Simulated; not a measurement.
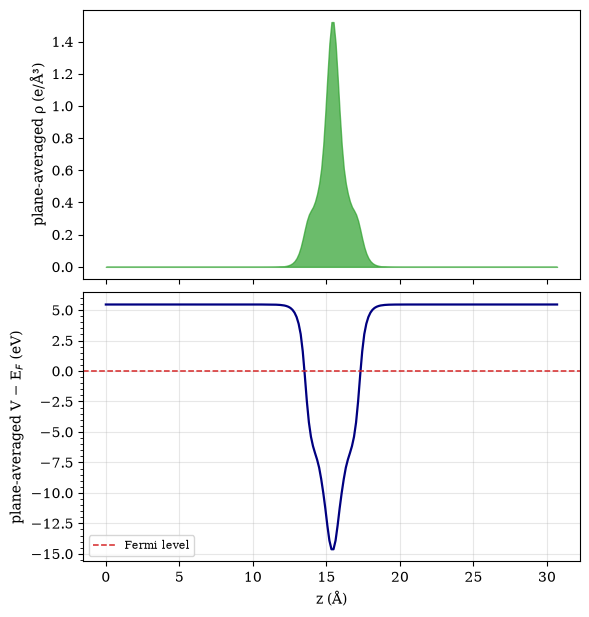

Figure. PtS2 (slab). Plane average of the electrostatic potential energy of an electron and of the valence electron density across the slab.

The calculation used DFT PBE+D3(BJ), scalar-relativistic, plane waves, PAW.

**How far above the Fermi level of the calculation is the vacuum level?**

5.5 eV. The slab has a gap, so the Fermi level lies inside it and this isn't a work function in the metallic sense.

**How thick is the slab, and how wide the vacuum?**

The outermost nuclei are 2.5 Å apart, in 3 atomic planes; the empty part of the cell is 28.3 Å wide.

Cost: the PBE+D3(BJ) single point behind this (3 atoms in its input) took 15 s of wall time on 2 threads of Intel Xeon 6975P-C (Granite Rapids), with a peak memory of 0.58 GiB. The host was shared, and the program was a development build.
